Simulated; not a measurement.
Sn4Au

```yaml
crystal:
  lattice:
    - [6.51845, 0.00000, 0.00000]
    - [0.00000, 11.80390, 0.00000]
    - [0.00000, 0.00000, 6.47826]
  atoms:
    - { symbol: Sn, position: [0.33598, 0.86946, 0.83368] }
    - { symbol: Sn, position: [0.83598, 0.36946, 0.83368] }
    - { symbol: Sn, position: [0.16402, 0.63054, 0.83368] }
    - { symbol: Sn, position: [0.66402, 0.13054, 0.83368] }
    - { symbol: Sn, position: [0.33598, 0.36946, 0.66632] }
    - { symbol: Sn, position: [0.83598, 0.86946, 0.66632] }
    - { symbol: Sn, position: [0.16402, 0.36946, 0.16632] }
    - { symbol: Sn, position: [0.66402, 0.86946, 0.16632] }
    - { symbol: Sn, position: [0.33598, 0.63054, 0.33368] }
    - { symbol: Sn, position: [0.83598, 0.13054, 0.33368] }
    - { symbol: Sn, position: [0.33598, 0.13054, 0.16632] }
    - { symbol: Sn, position: [0.83598, 0.63054, 0.16632] }
    - { symbol: Sn, position: [0.16402, 0.86946, 0.33368] }
    - { symbol: Sn, position: [0.66402, 0.36946, 0.33368] }
    - { symbol: Sn, position: [0.16402, 0.13054, 0.66632] }
    - { symbol: Sn, position: [0.66402, 0.63054, 0.66632] }
    - { symbol: Au, position: [0.00000, 0.00000, 0.00000] }
    - { symbol: Au, position: [0.50000, 0.50000, 0.00000] }
    - { symbol: Au, position: [0.00000, 0.50000, 0.50000] }
    - { symbol: Au, position: [0.50000, 0.00000, 0.50000] }
```

Space group Ccce; a structure from a database of computed crystals, not necessarily the ambient phase.

Method: DFT PBEsol, scalar-relativistic, plane waves, PAW.

**What will maps of the valence pseudo-density and electron localisation function show?**

Sn–Sn (3.04 Å): ρ is about 0.25 e/Å³ halfway; the ELF reaches about 0.55 near the midpoint.

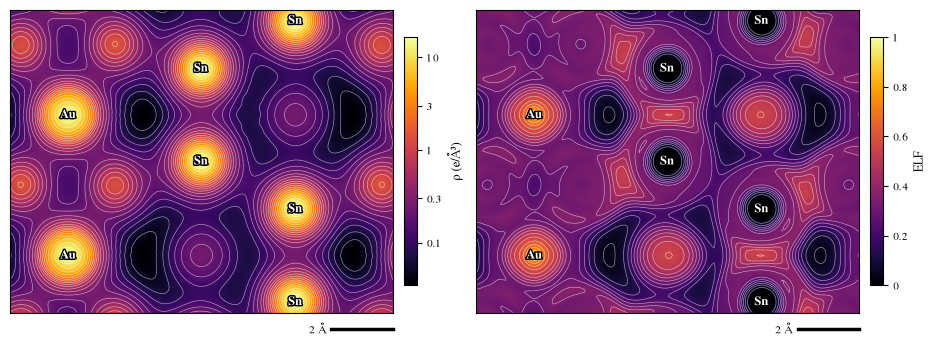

Computed valence pseudo-density and electron localisation function on the (101̄) plane of the conventional cell, in this order. Atoms just off the plane (Sn, 0.8 Å away) can leave unmarked features too.

Core electrons are frozen (PAW), and the valence fields are smoothed inside the atomic spheres.

The PBEsol cell relaxation behind this (10 atoms in its input) needed 3.7 min (wall time) on 2 threads of Intel Xeon Platinum 8259CL (Skylake/Cascade Lake), with a peak memory of 1.2 GiB. The command was `dft run input.yaml --threads 2 --pin off --max-ram 5120MiB --backend cpu --events-out ev --progress --plain --runs-dir out`. The host was shared, and the program was a development build.
